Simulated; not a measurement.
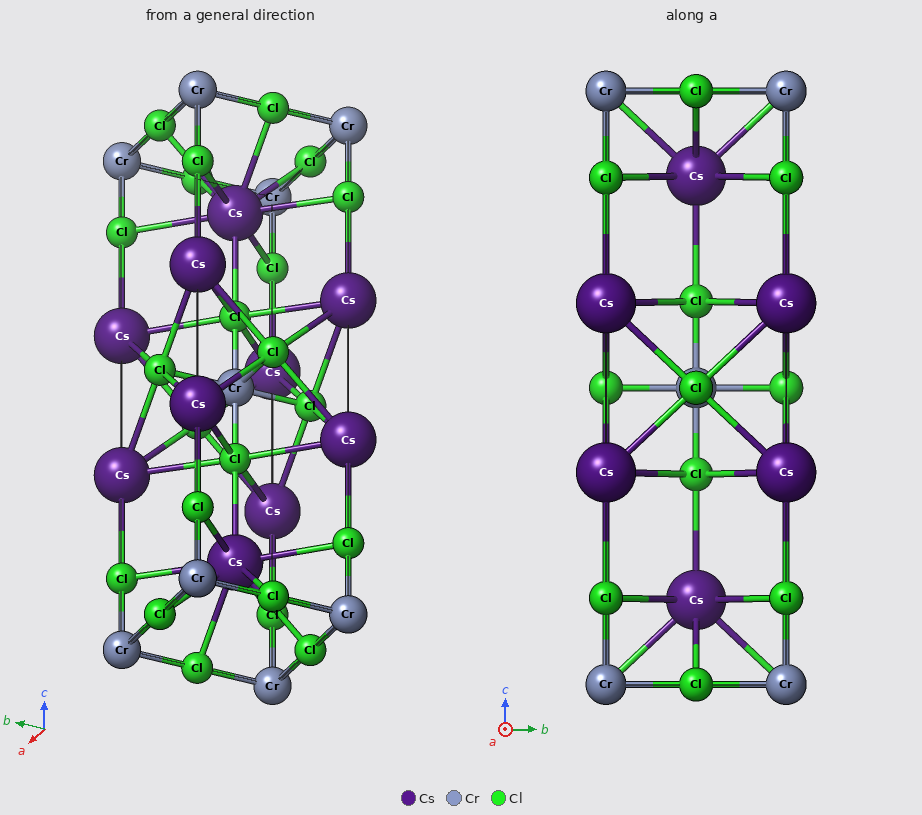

A ball-and-stick rendering, viewed from a general direction and along the a axis. The parallelepiped is the conventional unit cell.

Bonds are drawn for Cl–Cr up to 3.13 Å, Cl–Cs up to 4.45 Å (cut-off distances).

> What is the formula unit?

Cs2CrCl4. The cell holds 4 Cs, 2 Cr, 8 Cl, counting shared atoms by their share.

> What kind of lattice is this?

Body-centred tetragonal.

> What space-group symmetry does the structure have?

I4/mmm (No. 139), with Cs on 4e, Cr on 2a, Cl on 4c and Cl on 4e.

> Which prototype does it follow?

K₂NiF₄ type.

> What is Cs bonded to?

Nine Cl.

> How many neighbours does Cr have, and of what kind?

Six Cl in an octahedral arrangement.

The model was built from a structure listed in the Materials Project. Earlier steps of the study may have refined or changed the cell and positions. A calculation with the program used it as input.

Cost: the PBE single point behind this (7 atoms in its input) needed 93 s on 2 threads of Arm Neoverse V1, with a peak memory of 1.4 GiB. The host was shared with other jobs. The program was a development build.
